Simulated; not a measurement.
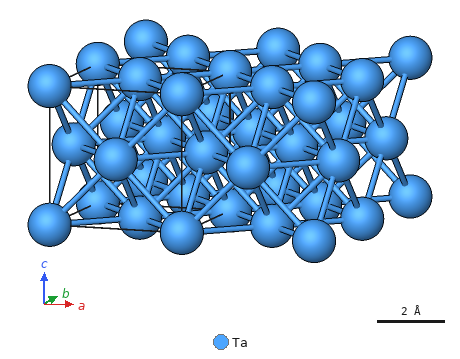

The starting point is a symmetric starting cell of Ta. The picture is a ball-and-stick view of the conventional cell (4 times the calculation's cell), repeated 2 × 2 × 1 with one cell outlined, seen slightly off an axis. Lengths and directions refer to the drawn axes.

The calculation used DFT PBE, scalar-relativistic, plane waves, PAW. (plane-wave cutoff 420 eV; k-point mesh 18 × 18 × 18; occupations gaussian; smearing width 0.1 eV; no spin polarisation)

Change: All lengths are scaled by −1.1 % (volume −3.1 %), the atoms keeping their fractional coordinates. No relaxation follows. The starting cell wasn't computed here and needn't be at equilibrium, so pressure and forces aren't due to the change alone.

What does the calculation give for the changed structure?

Answer. Near-neighbour distances before and after: Ta–Ta 2.984 → 2.952 Å. The space group stays Fm-3m (No. 225). The pressure is 6.9 GPa (not all of it need come from the change, since the unchanged cell can be under pressure at this level too). All forces vanish by symmetry.

The PBE single point behind this took 2.8 s of wall time on one thread (processor not recorded). Command: `dft run input.yaml --threads 1 --pin off --max-ram 1331MiB --backend cpu --events-out ev --progress --plain --runs-dir out`. The program was a development build.
